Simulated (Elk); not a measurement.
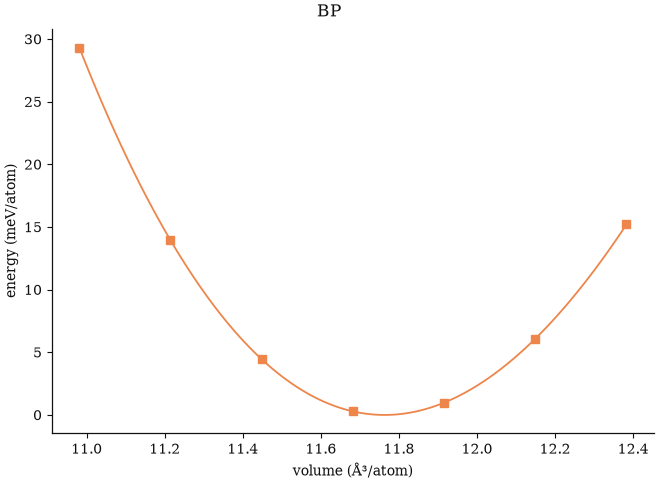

The plot gives the computed energy against volume for BP, space group F-43m (No. 216).

Structure:
```
P B
1.0
     0.00000    2.26900    2.26900
     2.26900    0.00000    2.26900
     2.26900    2.26900    0.00000
P B
1 1
Direct
  0.75000 0.75000 0.75000
  0.00000 0.00000 0.00000
```

Computed with Elk 11.2.3 (patched build): all-electron LAPW DFT, no spin polarisation; energies at scaled volumes of the given cell, shape and fractions fixed, counted from the fit's minimum, third-order Birch-Murnaghan fit. Level: PBE.

k mesh 10×10×10; occupations Fermi–Dirac; smearing width 0.05 eV; potentials APW+lo converged; program settings rgkmax 10.

Tabulate the plotted points.

| volume (Å³/atom) | energy (meV/atom) |
| --- | --- |
| 10.98 | 29.32 |
| 11.21 | 13.94 |
| 11.45 | 4.44 |
| 11.68 | 0.28 |
| 11.92 | 0.98 |
| 12.15 | 6.09 |
| 12.38 | 15.20 |

Run time: the PBE single point behind this (2 atoms in its input) took 12 min of wall time on 4 threads of Arm Neoverse V2. The command was `OMP_NUM_THREADS=4 elk`. The host was shared with other jobs, which can slow a run.
